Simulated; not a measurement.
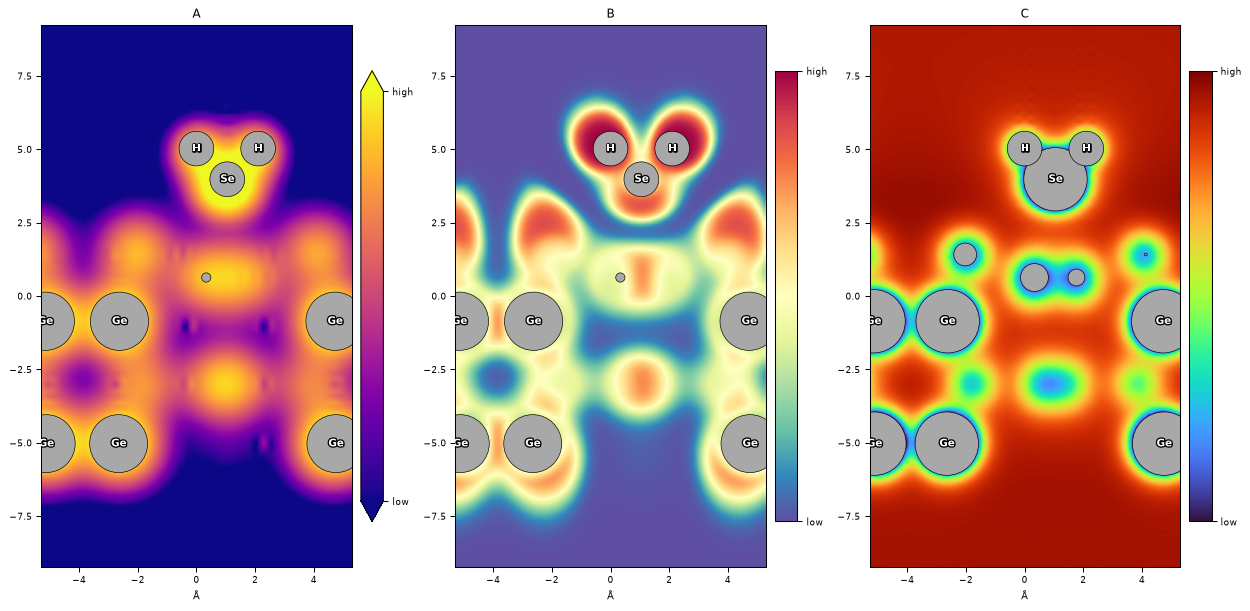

Ge16H2Se (slab): 3 fields on the (11̄0) plane of the calculation cell, a cut from vacuum to vacuum, with unlabelled colour scales. Grey discs cover the atomic cores.

These are results of an electronic-structure code, DFT PBE+D3(BJ), scalar-relativistic, plane waves, PAW, not measurements.

Question: Match the panels to the quantities (electron localisation function, electrostatic potential energy of an electron and valence pseudo-density).

Answer: Panel A: valence pseudo-density. Panel B: electron localisation function. Panel C: electrostatic potential energy of an electron (low next to the atoms, rising into the space between them). From the grid: Ge–Ge (2.47 Å): ρ at the midpoint is about 0.48 e/Å³; the ELF peaks at about 0.70 between the atoms.

Timing: the PBE+D3(BJ) relaxation behind this (19 atoms in its input) took 10 min of wall time on 4 threads of Arm Neoverse V2, with a peak memory of 3.5 GiB. The host was shared, and the program was a development build.
